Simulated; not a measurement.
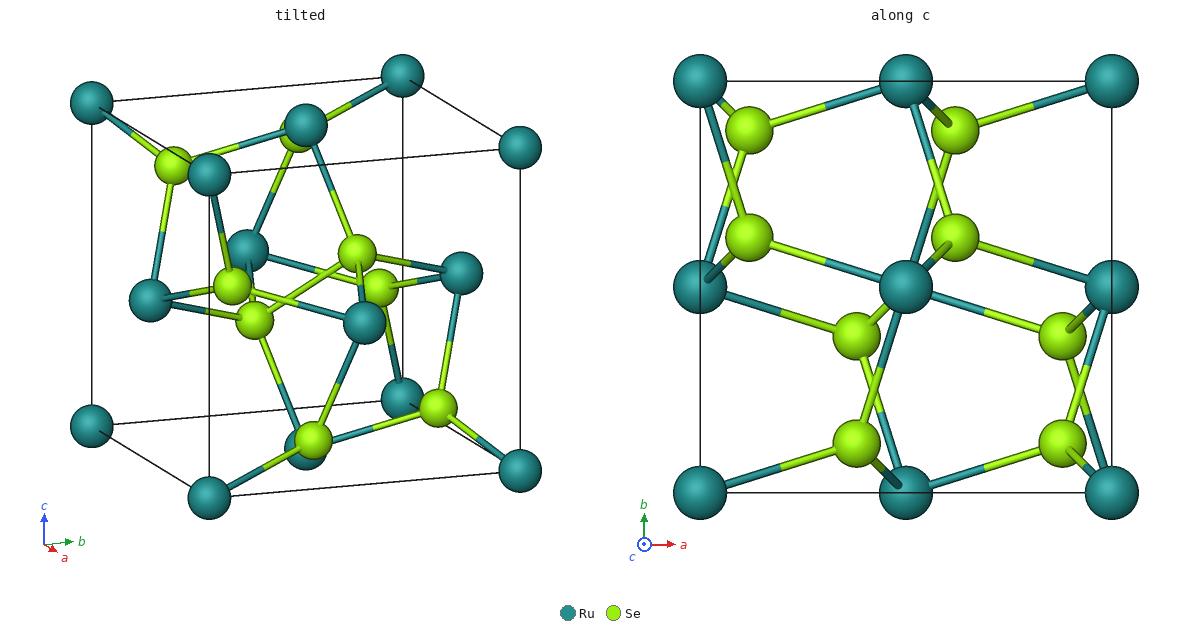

We look at a ball-and-stick model of the crystal slightly off an axis and along the c axis. The wireframe shows the conventional unit cell.

RuSe2, pyrite, space group Pa-3 (No. 205), a = 5.971 Å, b = 5.971 Å, c = 5.971 Å, α = 90.00°, β = 90.00°, γ = 90.00°. It goes back to a structure listed in the Materials Project. Earlier steps of the study may have refined or changed the cell and positions. An electronic-structure calculation with the program was run on it.

This one geometry was computed with an electronic-structure code (DFT, plane waves, PAW) at four levels of theory: PBE with spin-orbit coupling, LDA, PBE and r2SCAN. It was relaxed beforehand with r2SCAN.

Question: Which level gives the highest pressure at this volume, and what does that say about its equilibrium volume?

Answer: Highest: PBE with spin-orbit coupling (2.1 GPa) and PBE (2.0 GPa), which points to the largest equilibrium volume. Lowest, with the smallest volume: LDA (-6.9 GPa). Levels within 0.5 GPa of each other can't be told apart.

Question: How does the band gap change with the level of theory?

Answer: LDA: a gap of 0.30 eV, indirect; PBE with spin-orbit coupling: a gap of 0.34 eV, indirect; PBE: a gap of 0.35 eV, indirect; r2SCAN: a gap of 0.50 eV, indirect.

Question: Collect the results in a table.

Answer:
| level | cutoff (eV) | k-mesh of the run's cell | gap (eV) | pressure (GPa) |
| --- | --- | --- | --- | --- |
| PBE with spin-orbit coupling | 420 | 4×4×4 | 0.34 | 2.1 |
| LDA | 420 | 4×4×4 | 0.30 | -6.9 |
| PBE | 420 | 4×4×4 | 0.35 | 2.0 |
| r2SCAN | 500 | 4×4×4 | 0.50 | 0.0 |

Gaps are taken on the k-mesh or band path of each run.

Timing: 4 timed runs behind this (inputs of 12 atoms) took 9.8 s to 2.4 min of wall time each, on 4 threads of Arm Neoverse N1. Of these: LDA single point, 9.8 s; r2SCAN single point, 23 s; PBE band structure, 28 s. Launch command: `dft run input.yaml --threads 4 --pin off --max-ram 7372MiB --backend cpu --events-out ev --progress --plain --runs-dir out`. Each time covers all that its run computed. The hosts were shared, so the times are rough. The program was a development build.
